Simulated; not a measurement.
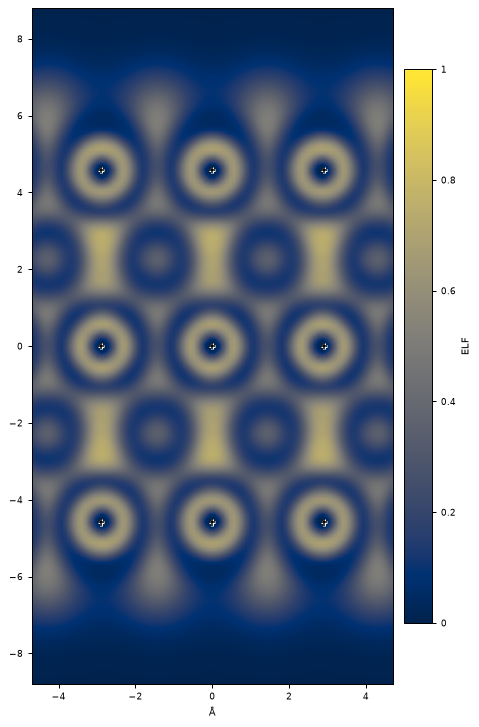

The electron localisation function on a plane through atoms (crosses mark nuclei in the plane).

Computed with DFT PBEsol, scalar-relativistic, plane waves, PAW.

Candidates:
A. AlN, a = 4.38 Å, b = 4.38 Å, c = 4.38 Å, α = 90.00°, β = 90.00°, γ = 90.00°. Space group F-43m; a cell that goes back to a database of computed crystals (as listed there, or changed since), not necessarily the ambient phase.
B. Ti (slab), a = 2.90 Å, b = 2.90 Å, c = 24.18 Å, α = 90.00°, β = 90.00°, γ = 120.00°. Changed on purpose from its base cell (repeats removed: 1); not relaxed (largest force 0.7 eV/Å); computed without spin polarisation.

**Which system is this?**

Candidate B: Ti on the (100) plane of the calculation cell, a cut from vacuum to vacuum, which holds Ti. Ti–Ti (2.90 Å): the ELF is about 0.25 at the midpoint (no shared electron pair shows on this line).

Wall-clock times: PBEsol cell relaxation (2 atoms), 0.61 s on 4 threads of AMD EPYC 9R45 (Zen 5); PBEsol single point (5 atoms), 22 s on one thread of Arm Neoverse V1. The times give a sense of scale, and aren't a controlled comparison. The hosts were shared with other jobs. The program was a development build.
